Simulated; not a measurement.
# A series of single points on ZrO₂

System: ZrO₂ (3 atoms in the cell).
Method: DFT r2SCAN, scalar-relativistic, plane waves, PAW, no spin polarisation.

The 5 runs differ only in the geometry, by a strain of the cell at fixed fractional positions. Against run 3, the strain is εxx = η and εyy = η. The structure derives from an entry of the Crystallography Open Database.

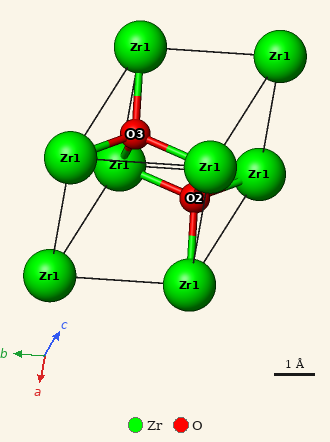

Figure 1. The structure of run 3 (ball-and-stick view of the reduced cell, seen at an oblique angle; atoms are numbered from 1 in the order of the input). An atom can appear more than once, as a periodic image.

### Input of run 3
```yaml
crystal:
  lattice:
    - [0.0, 2.5447179886, 2.5828887584]
    - [2.5447179886, 0.0, 2.5828887584]
    - [2.5447179886, 2.5447179886, 0.0]
  atoms:
    - { symbol: Zr, position: [0.0, 0.0, 0.0] }
    - { symbol: O, position: [0.25, 0.25, 0.25] }
    - { symbol: O, position: [0.75, 0.75, 0.75] }
basis:
  ecutwfc: 500
kpoints:
  mp_grid: { grid: [8, 8, 8] }
hamiltonian:
  xc: r2scan
scf:
  occupations: { method: gaussian, width: 0.05 }
output:
  forces: true
  stress: true
  eigenvalues: true
```

Command:
```bash
dft run input.yaml --threads 2 --pin off --max-ram 5120MiB --backend cpu --events-out ev --progress --plain --runs-dir out
```

Lattice vectors (Å) and fractional positions of run 3:
```
   0.000000    2.544718    2.582889
   2.544718    0.000000    2.582889
   2.544718    2.544718    0.000000
Zr  0.000000  0.000000  0.000000
O   0.250000  0.250000  0.250000
O   0.750000  0.750000  0.750000
```

Run 4 differs from it as follows:
```diff
-    - [0.0, 2.5447179886, 2.5828887584]
-    - [2.5447179886, 0.0, 2.5828887584]
-    - [2.5447179886, 2.5447179886, 0.0]
+    - [0.0, 2.5828887584, 2.5828887584]
+    - [2.5828887584, 0.0, 2.5828887584]
+    - [2.5828887584, 2.5828887584, 0.0]
```

### Results, with one run withheld

| run | strain parameter η (%) | free energy per atom, from the lowest run given (meV) | pressure (GPa) | gap on the mesh (eV) |
| --- | --- | --- | --- | --- |
| 1 | −3.0000 | 36.99 | 13.08 | 3.54 |
| 2 | −1.5000 | 7.35 | 4.09 | 3.64 |
| 3 | 0.0000 | 0.00 | −3.72 | 3.71 |
| 4 | 1.5000 | ? | ? | ? |
| 5 | 3.0000 | 43.77 | −16.30 | 3.49 |

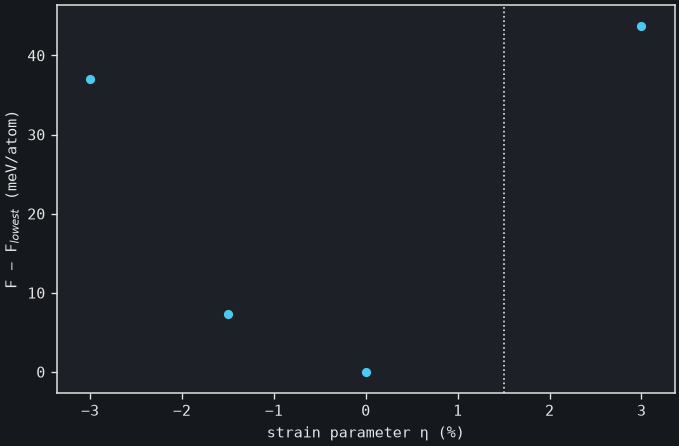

Figure 2. Free energy per atom of the runs given; the dotted line marks run 4.

Estimate the energy of run 4 from the others.

A quadratic polynomial in the coordinate, fitted to the 4 runs given, misses them by at most 0.61 meV per atom. With x = η + 0.3750, it reads F = −0.26412 − 2.2159 x + 4.5291 x² (meV per atom). At run 4 it gives 11.50 meV per atom, and the run itself gives 12.79. The fit has its minimum at η = −0.1304 %. The gap on the mesh lies between 3.49 eV (run 5) and 3.75 eV (run 4); run 4 has 3.75 eV. These are gaps of this functional on this mesh, which can miss the band edges; they aren't the measured gap.

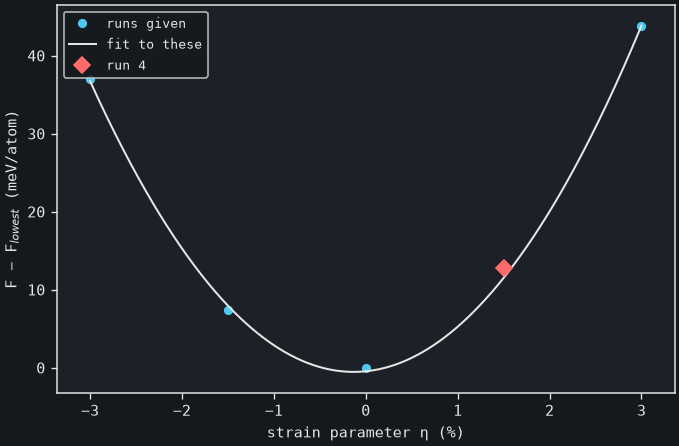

Figure 3. The fit and the withheld run.

### Output, shortened to warnings, some set-up lines, iterations and results (run 4)
```
Basis set: ecut = 500 eV, 893 PW (Γ), exchange–correlation on 108×108×108 points (64 copies of the dense FFT grid, shifted against one another)
Symmetry: 48 space group operations
k-points: 29 of 512
Initial density: superposition of atomic densities (neutral atoms: chi_scale 0, normalization atom), corrected by the library's trained network
[...]
SCF iter   1: F=—  HF=-5337.952204 eV  |F-HF|=—  |Δ(HF+E_count)|=         —  Δρ=1.66e-2  dr2=1.20e-1  dr2_τ=1.77e-1  ethr=1.77e-3  ⟨swp⟩=5.7  Hψ=2172  notcnv=0
SCF iter   2: F=—  HF=-5338.016507 eV  |F-HF|=—  |Δ(HF+E_count)|=   6.43e-2  Δρ=1.33e-2  dr2=3.73e-2  dr2_τ=1.24e-2  ethr=5.00e-4  ⟨swp⟩=2.5  Hψ=1055  notcnv=0
SCF iter   3: F=—  HF=-5338.007761 eV  |F-HF|=—  |Δ(HF+E_count)|=   8.75e-3  Δρ=3.33e-3  dr2=1.78e-3  dr2_τ=2.33e-4  ethr=1.56e-4  ⟨swp⟩=2.0  Hψ=772  notcnv=0
SCF iter   4: F=—  HF=-5338.008175 eV  |F-HF|=—  |Δ(HF+E_count)|=   4.14e-4  Δρ=7.98e-4  dr2=8.58e-5  dr2_τ=2.00e-5  ethr=7.42e-6  ⟨swp⟩=3.0  Hψ=811  notcnv=0
SCF iter   5: F=—  HF=-5338.008192 eV  |F-HF|=—  |Δ(HF+E_count)|=   1.61e-5  Δρ=1.00e-4  dr2=1.36e-6  dr2_τ=2.65e-7  ethr=3.57e-7  ⟨swp⟩=2.0  Hψ=634  notcnv=0
SCF iter   6: F=-5338.008193 eV  HF=-5338.008193 eV  |F-HF|=1.52e-8  |Δ(HF+E_count)|=   1.54e-6  Δρ=1.34e-5  dr2=1.78e-8  dr2_τ=8.41e-9  ethr=4.17e-10  ⟨swp⟩=6.5  Hψ=2340  …
SCF 1 converged in 6 iterations: F = -5338.008193 eV  dr2 = 1.78e-8
SCF converged after 6 iterations
Free energy (F): -5338.008193 eV
Harris-Foulkes:  -5338.008193 eV  (|F-HF|=1.52e-8)
Internal energy: -5338.008193 eV  (E = F + TS)
E sigma→0 (E₀):  -5338.008193 eV
Fermi energy:    13.005970 eV
--- Per-component energies (eV) ---
  E_band       = -97.336373
  E_kinetic    = 685.281165
  E_local      = -1173.473699  (includes V_loc(G=0)·N_el)
  E_nonlocal   = 169.101345
  E_hartree    = 386.555553
  E_xc         = -304.662895
  E_vxc        = -424.971507  (∫ρ·V_xc dr)
  E_paw        = -3289.053745  (= ΣΔE_a)
  E_vpaw       = -152.196149  (= ΣTr[D̂ρ^β])
  E_aug_tail   = 0.002342  (compensation charges beyond the density's cutoff)
  E_vtau       = 25.807876  (kinetic-family band-sum trace: ∫τ·v_τ [+ j·A + Jᵃ·Aᵃ] dr)
  E_ewald      = -1811.529635
  E_core_change = -0.228623  (= ΣΔE_core)
  E_smearing   = -0.000000  (= −TS)
  E_closure    = -0.000000  (closes the sum)
  Σ components = -5338.008193   (vs F -5338.008193, Δ=0.00e0)
--- Forces (eV/Å), atoms counted from 1 ---
  atom   1  Zr    -0.00000000     0.00000000     0.00000000
  atom   2  O      0.00000000     0.00000000     0.00000000
  atom   3  O      0.00000000     0.00000000     0.00000000
  max |Σ_I F_I| component: 6.36e-18 eV/Å
--- Stress (GPa, compression-positive) ---
      -10.475258      -0.000000       0.000000
       -0.000000     -10.475258      -0.000000
        0.000000      -0.000000     -10.475258
  P = ⅓ Tr σ = -10.4753 GPa (-104.753 kbar)
```

Timing: 5 timed runs behind this (r2SCAN single point; inputs of 3 atoms) took 3.5 to 5.7 s of wall time each (median 5.1 s), on 2 threads of Intel Xeon at 2.5 GHz (Skylake/Cascade Lake). The hosts were shared, and the program was a development build.
